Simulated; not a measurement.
**A Fermi-surface study of Sc2C (P-3m1)**

The calculation's input:

```yaml
crystal:
  lattice:
    - [3.33283715, 0.0, 0.0]
    - [-1.66641858, 2.88632164, 0.0]
    - [0.0, 0.0, 5.64986816]
  atoms:
    - { symbol: Sc, position: [0.66666667, 0.33333333, 0.71756367] }
    - { symbol: Sc, position: [0.33333333, 0.66666667, 0.28243633] }
    - { symbol: C, position: [0.0, 0.0, 0.5] }
basis:
  ecutwfc: 420
kpoints:
  mp_grid: { grid: [18, 18, 8] }
hamiltonian:
  xc: lda
scf:
  occupations: { method: gaussian, width: 0.05 }
output:
  forces: true
  eigenvalues: true
  eigenstates:
    nscf_kmesh: { grid: [24, 24, 12] }
    top_band: c6
    de_dk: true
    localisation: true
  stress: true
checkpoint:
  write: ck
  compress: false
  write_wavefunctions: false
  write_every: 100000
```

Launched as:

```sh
dft run input.yaml --threads 1 --pin off --max-ram 3072MiB --backend cpu --events-out ev --progress --plain --runs-dir out
```

Computed with DFT LDA, scalar-relativistic, plane waves, PAW; levels and slopes on a dense k mesh at the converged density. No spin polarisation. The levels come from a k mesh of 24×24×12 points. Unrelaxed database geometry (residual pressure −7 GPa, largest force 0.5 eV/Å). The cell comes from a database of computed structures, not from a measurement.

### 1. The sheets

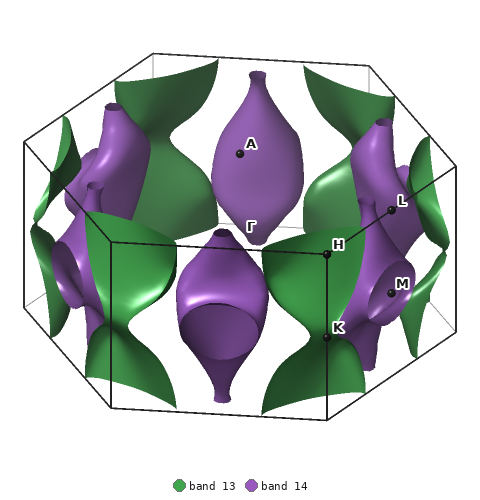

The figure shows the computed Fermi surface of this crystal. Each colour is one band. The brighter face of a sheet looks towards empty states.

Question: Summarise the topology of this Fermi surface.

Answer: Two bands cross the Fermi level.

Band 13: two open hole tubes parallel to Γ–A.
Band 14: three open electron tubes parallel to Γ–A.
The shape of the surface of band 14 changes its kind within 0.03 eV of this level, so small parts may appear, vanish, join or separate.

Question: How large are the density of states and the plasma frequency?

Answer: The density of states at the Fermi level is 3.4 states/eV per primitive cell. The intraband plasma frequencies along the cartesian axes x, y and z of the cell as given are 2.9, 2.9 and 1.7 eV.

### 2. Cuts and bands

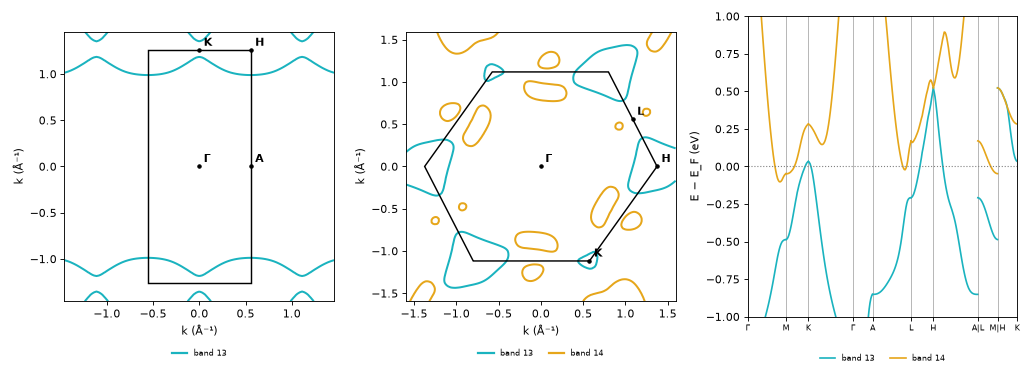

This crystal: cuts through the Fermi surface in the plane through Γ, A and K and the plane through Γ, H and L, and the bands that cross the Fermi level.

Question: For each band, read its level at the labelled points (eV from the Fermi level).

Answer:
```
   band      Γ      A      K      H      M      L
band 13  below  −0.85  +0.03  +0.52  −0.49  −0.21
band 14  above  above  +0.28  +0.52  −0.05  +0.17
```

Negative values are filled states; "above" and "below" lie outside the plotted window.

### 3. Weight on the atoms

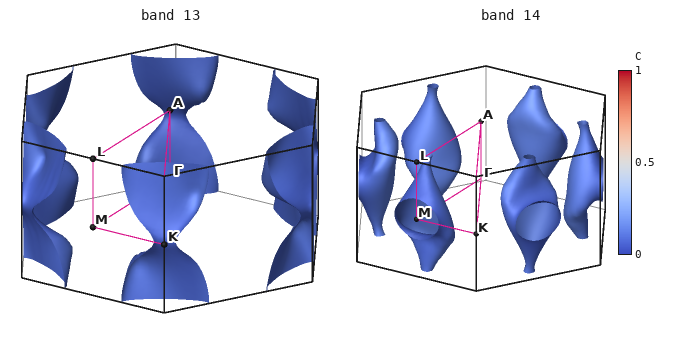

Fermi surface of this crystal, coloured by the weight of the states on C (Voronoi cells).

Question: How much C character do the sheets have, and what else?

Answer: Band 13: Sc (91 %) and C (9 %). Band 14: Sc (89 %) and C (11 %).

### 4. Speeds

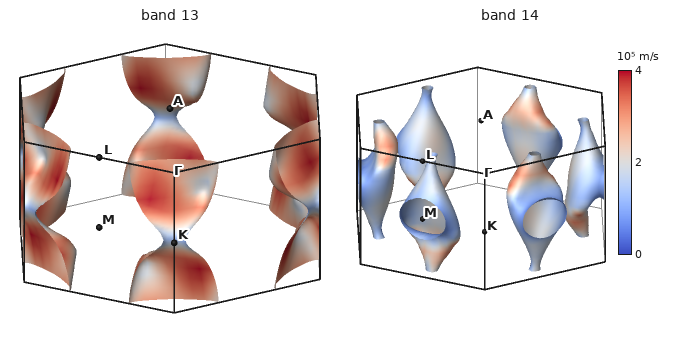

Fermi surface of this crystal, coloured by the Fermi speed.

Question: How fast are the electrons on each sheet?

Answer: Band 13: 1.6 to 3.8 × 10⁵ m/s over most of the sheet, 2.7 × 10⁵ m/s on average over states. Band 14: 0.91 to 2.8 × 10⁵ m/s over most of the sheet, 1.6 × 10⁵ m/s on average over states.

Question: Which of these bands adds most to the density of states at the Fermi level?

Answer: Band 14, with 2.4 of 3.4 states/eV per cell.

Necks and pockets thinner than about two mesh steps aren't resolved, so separate pockets may in truth be joined.

Time for the whole run: 37 s on 1 thread of Arm Neoverse V1, with other jobs on the host, peak memory 0.57 GiB.
